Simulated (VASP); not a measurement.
System: SnO2, space group Pa-3, 12 atoms in the cell.

```cif
data_structure
_symmetry_space_group_name_H-M 'P 1'
_symmetry_Int_Tables_number 1
_cell_length_a 5.1162
_cell_length_b 5.1162
_cell_length_c 5.1162
_cell_angle_alpha 90.000
_cell_angle_beta 90.000
_cell_angle_gamma 90.000
_cell_volume 133.92
loop_
_atom_site_label
_atom_site_type_symbol
_atom_site_fract_x
_atom_site_fract_y
_atom_site_fract_z
_atom_site_occupancy
Sn1 Sn 0.00000 0.50000 0.50000 1
Sn2 Sn 0.50000 0.50000 0.00000 1
Sn3 Sn 0.50000 0.00000 0.50000 1
Sn4 Sn 0.00000 0.00000 0.00000 1
O1 O 0.33918 0.16082 0.83918 1
O2 O 0.16082 0.83918 0.33918 1
O3 O 0.83918 0.33918 0.16082 1
O4 O 0.66082 0.66082 0.66082 1
O5 O 0.33918 0.33918 0.33918 1
O6 O 0.16082 0.66082 0.83918 1
O7 O 0.83918 0.16082 0.66082 1
O8 O 0.66082 0.83918 0.16082 1
```

Computed with VASP: r2SCAN, VASP PAW PBE potentials, release 64 (Sn_d, O), no spin polarisation, no spin-orbit coupling, 6×6×6 k mesh, 520 eV cutoff, Gaussian smearing of 0.02 eV.

What does the calculation give for the electronic structure? The path is Γ–X–M–Γ–R–X|M–R.

The material is gapped. The gap along this path is 1.53 eV and indirect, from the valence-band top between X and M to the conduction-band bottom at Γ; the smallest direct gap is 1.60 eV, at Γ. At X the top valence band lies only 0.01 eV lower. The direct gaps are 1.60 eV at Γ and 4.65 eV at X.

The PAW data sets were made with another functional. LDA, GGA and most meta-GGA functionals understate gaps. The usual form of SnO2 is rutile. The cell was derived from a database entry in an earlier step, so it needn't be the measured one.

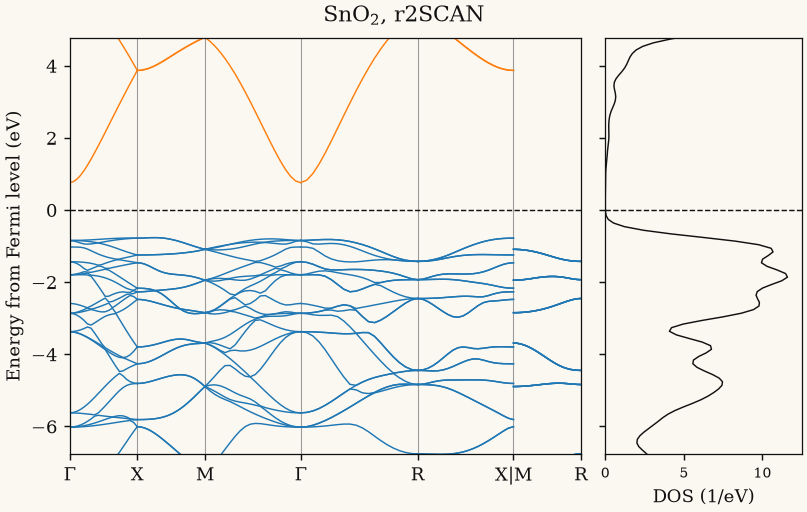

Band structure and density of states. Energies are counted from the Fermi level, put mid-gap where there is a gap. The DOS curve is built from the levels of the k mesh with Gaussians 0.55 eV wide, which also blur the band edges; ripples of that width can come from the mesh.

Cost: the r2SCAN band structure behind this (12 atoms in its input) took 18 min (wall time) on one MPI rank of Intel Xeon 6975P-C (Granite Rapids). Command: `mpirun -np 1 vasp_std > vasp.out`. The host was shared, so the time is rough.
